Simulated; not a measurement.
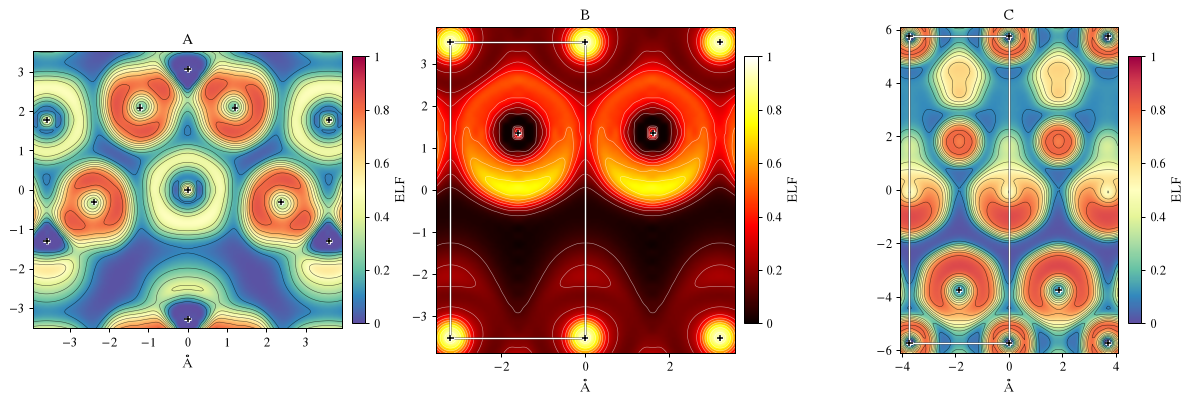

The electron localisation function of 3 systems, each on a plane through atoms (crosses mark nuclei in the plane).

These are results of an electronic-structure code, DFT PBEsol, scalar-relativistic, plane waves, PAW, not measurements.

System 1: CuTe, the (010) plane of the conventional cell. Space group Pmmn; computed without spin polarisation.

System 2: ZrSe$_{3}$, the (101) plane of the conventional cell. Space group P2₁/m.

```
Zr Se
1.0
     5.34906    0.00000    0.00118
     0.00000    3.72113    0.00000
    -1.21333    0.00000    9.41867
Zr Se
2 6
Direct
  0.28540 0.25000 0.65659
  0.71460 0.75000 0.34341
  0.76280 0.25000 0.55499
  0.23720 0.75000 0.44501
  0.45128 0.25000 0.17556
  0.54872 0.75000 0.82444
  0.89435 0.25000 0.17078
  0.10565 0.75000 0.82922
```

System 3: BiPO$_{4}$, the (101̄) plane of the conventional cell. Space group P2₁/m.

```
CELL_PARAMETERS angstrom
4.70405 0.00000 0.00934
0.00000 7.16840 0.00000
-0.51928 0.00000 4.75275
ATOMIC_POSITIONS crystal
Bi 0.14781 0.75000 0.13242
Bi 0.85219 0.25000 0.86758
P 0.32525 0.25000 0.36176
P 0.67475 0.75000 0.63824
O 0.27156 0.25000 0.67606
O 0.72844 0.75000 0.32394
O 0.34799 0.75000 0.64138
O 0.65201 0.25000 0.35862
O 0.18002 0.41893 0.19923
O 0.81998 0.91893 0.80077
O 0.81998 0.58107 0.80077
O 0.18002 0.08107 0.19923
```

Question: Match each panel to its system.

Answer: Panel A is system 3, BiPO$_{4}$: the plane holds Bi, P and O. P–O (1.56 Å): the ELF peaks at about 0.85 between the atoms, as expected for a short, strongly polar bond. Panel B is system 1, CuTe: the plane holds Cu and Te. Cu–Te (2.70 Å): the ELF is about 0.40 at the midpoint. Panel C is system 2, ZrSe$_{3}$: the plane holds Zr and Se. Zr–Se (2.73 Å): the ELF is about 0.40 at the midpoint.

Wall time of the runs: PBEsol single point (12 atoms), 2 min on 4 threads; PBEsol cell relaxation (2 runs, 4 to 8 atoms), 3.7 to 4.2 min each on 2 to 4 threads. They ran on AMD EPYC (Zen 3). Launch command of the longest: `dft run input.yaml --threads 4 --pin off --max-ram 10240MiB --backend cpu --events-out ev --progress --plain --runs-dir out`. Each time covers all that its run computed. The hosts were shared, and the program was a development build.
